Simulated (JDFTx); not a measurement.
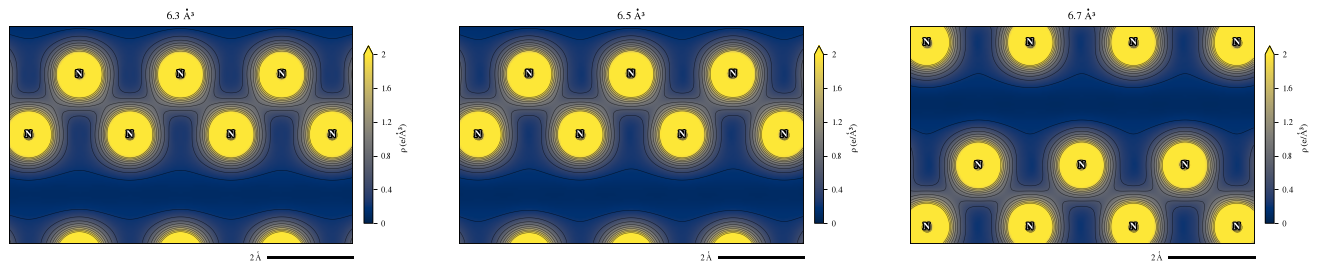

N. The valence electron density of cells scaled evenly to different volumes (given per atom above each panel), on the (110) plane of each (indices in the axes of the cell below), at one length scale and on one colour scale.

A structure from a database of computed crystals, not necessarily the ambient phase.

Method: JDFTx, Kohn-Sham DFT of a periodic cell, PBE, PseudoDojo-SR-PBE-0.5-standard.

The largest cell:

```yaml
crystal:
  lattice:
    - [2.55263, 0.00000, 0.00000]
    - [-1.27631, 2.21064, 0.00000]
    - [0.00000, 0.00000, 2.47819]
  atoms:
    - { symbol: N, position: [0.33333, 0.66667, 0.75000] }
    - { symbol: N, position: [0.66667, 0.33333, 0.25000] }
```

| volume (Å³/atom) | N–N contact in the plane (Å) | ρ at its midpoint (e/Å³) | pressure (GPa) | 
| --- | --- | --- | --- |
| 6.32 | 1.862 | 0.764 | 26.9 | 
| 6.45 | 1.875 | 0.741 | 21.2 | 
| 6.72 | 1.900 | 0.697 | 11.3 | 
| 6.86 | 1.913 | ? | ? | 
| 6.99 | 1.925 | 0.657 | 2.9 | 

What values belong in the row with question marks?

Answer. Over the known rows ln ρ falls by 2.40 per Å of N–N distance (a least-squares line), which gives 0.676 e/Å³ at 1.913 Å; the calculation gives 0.677 e/Å³. For the pressure, a straight line in volume between the neighbouring rows gives 6.9 GPa; the calculation gives 6.9.

Cost: 5 timed runs behind this (PBE equation of state; inputs of 2 atoms) needed 27 to 30 s of wall time each (median 29 s), on one thread of Arm Neoverse V1. Launch command: `jdftx -c 1 -i N.in -o N.out`. The hosts were shared with other jobs.
